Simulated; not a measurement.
```cif
data_structure
_symmetry_space_group_name_H-M 'P 1'
_symmetry_Int_Tables_number 1
_cell_length_a 2.7674
_cell_length_b 2.7674
_cell_length_c 7.2143
_cell_angle_alpha 90.000
_cell_angle_beta 90.000
_cell_angle_gamma 120.000
_cell_volume 47.85
loop_
_atom_site_label
_atom_site_type_symbol
_atom_site_fract_x
_atom_site_fract_y
_atom_site_fract_z
_atom_site_occupancy
Al1 Al 0.00000 0.00000 0.19119 1
Al2 Al 0.00000 0.00000 0.80881 1
O1 O 0.33333 0.66667 0.29315 1
O2 O 0.66667 0.33333 0.00000 1
O3 O 0.33333 0.66667 0.70685 1
```

Space group P-6m2; a structure from a database of computed crystals, not necessarily the ambient phase; changed on purpose from its base cell (shift of Al1 along [0 0 1], its symmetry partners moved alike: -0.037 A in the relaxed cell; c/a of the conventional cell at fixed volume 2.6069); not relaxed (largest force 0.7 eV/Å); computed pressure about 3 GPa in this cell.

Computed with DFT LDA+D3(BJ), scalar-relativistic, plane waves, PAW.

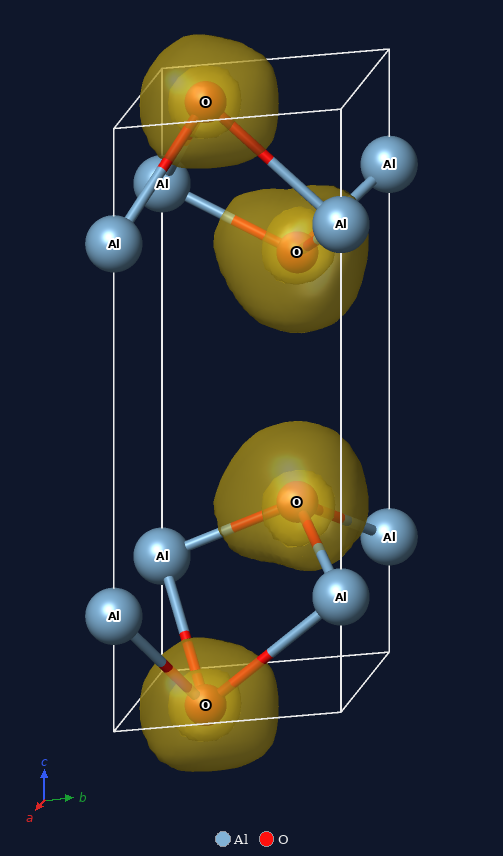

Al₂O₃. Isosurface of the electron localisation function at 0.75 (yellow), seen slightly off an axis. Core shells and regions of very low density are left out. Sticks mark near contacts.

In a PAW calculation such maps are meaningful between the atoms, not at the nuclei.

Describe the localisation domains.

At this value the surface marks out two regions on O in which the atom's valence shell and bonds are merged and one region wrapped around O (its valence shell), counted in one cell of 5 atoms. Any copies at cell faces, edges or corners count once. Profiles from the grid: Al–O (1.76 Å): the ELF peaks at about 0.85 in the valence shell of O, 0.6 Å from its nucleus, and is about 0.80 at the midpoint.

Does the calculation make it a metal, or give it a gap?

It is gapped, with a Kohn–Sham gap of 5.2 eV at the computed k-points (the band edges may lie off the mesh, which would make the gap smaller).

Run time: the LDA+D3(BJ) single point behind this (5 atoms in its input) took 4.9 s of wall time on one thread of Intel Xeon Platinum 8259CL (Skylake/Cascade Lake), with a peak memory of 0.39 GiB. The command was `dft run input.yaml --threads 1 --pin off --max-ram 2048MiB --backend cpu --events-out ev --progress --plain --runs-dir out`. The host was shared with other jobs. The program was a development build.
